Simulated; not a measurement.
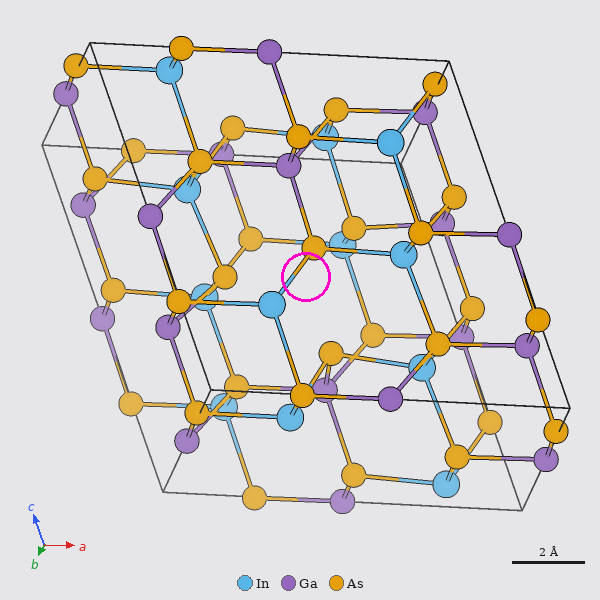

We look at a ball-and-stick model of the crystal from a general direction. Thin lines show the supercell, with boundary atoms drawn in all their periodic places. The host is InGaAs2, in a cell of 32 sites, and the cell is neutral. A ring marks the defect's site.

What kind of defect was put in?

A gallium vacancy. Around the empty site lie four As at about 2.3 Å.

The atoms were relaxed in the host's cell with the program, DFT PBE, scalar-relativistic, plane waves, PAW.

The PBE relaxation behind this (31 atoms in its input) took 4.9 min of wall time on 4 threads of Arm Neoverse V2, with a peak memory of 4.4 GiB. The machine was shared, and the program was a development build.
